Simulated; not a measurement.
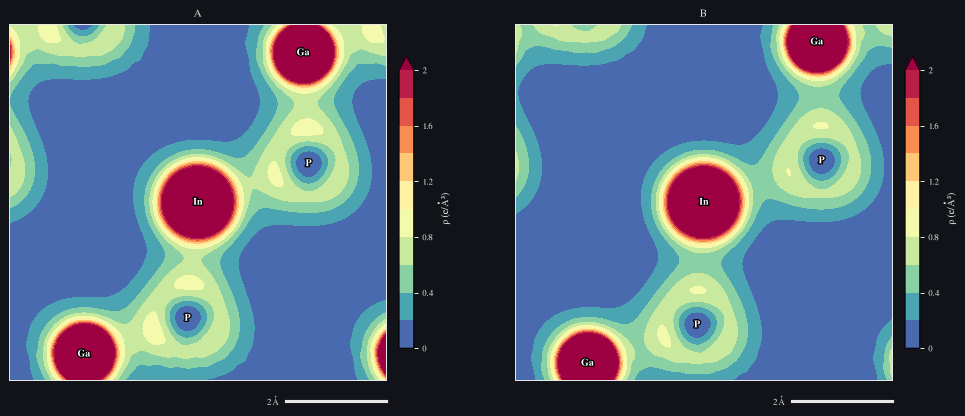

InGaP₂. The valence pseudo-density of two cells that differ in size and shape, on the (101̄) plane of each (indices in the axes of the calculation cell), at one length scale and on one colour scale: B has 21.7 Å³ an atom and A 18.0.

Space group R3m; a structure from a database of computed crystals, not necessarily the ambient phase.

Theory: DFT LDA, scalar-relativistic, plane waves, PAW.

Core electrons are frozen (PAW), and the valence fields are smoothed inside the atomic spheres.

The larger cell:

```
In Ga P
1.0
     3.93607    0.00000    0.00000
    -1.96804    1.13625    6.46504
     1.96804   -3.40874    0.00000
In Ga P
1 1 2
Direct
  0.50094 0.50282 0.50094
  0.99990 0.99971 0.99990
  0.11918 0.35753 0.11918
  0.62998 0.88993 0.62998
```

The smaller cell: a = 3.687 Å, b = 6.486 Å, c = 3.687 Å, α = 106.51°, β = 60.00°, γ = 106.51°.

What changes from the larger cell to the smaller?

Answer. From the larger cell to the smaller, In–P goes from 2.46 to 2.33 Å, and the density at its midpoint from 0.51 to 0.63 e/Å³; Ga–P goes from 2.31 to 2.18 Å, and the density at its midpoint from 0.58 to 0.7 e/Å³; the pressure goes from 1.6 to 25 GPa; the Kohn–Sham gap goes from 0.77 eV to 0.69 eV.

Wall times with 4 atoms in the input: LDA fixed-volume relaxation, 29 s; LDA cell relaxation, 57 s. They ran on 2 threads of AMD EPYC 9R45 (Zen 5). The times give a sense of scale, and aren't a controlled comparison. The hosts were shared, so the times are rough. The program was a development build.
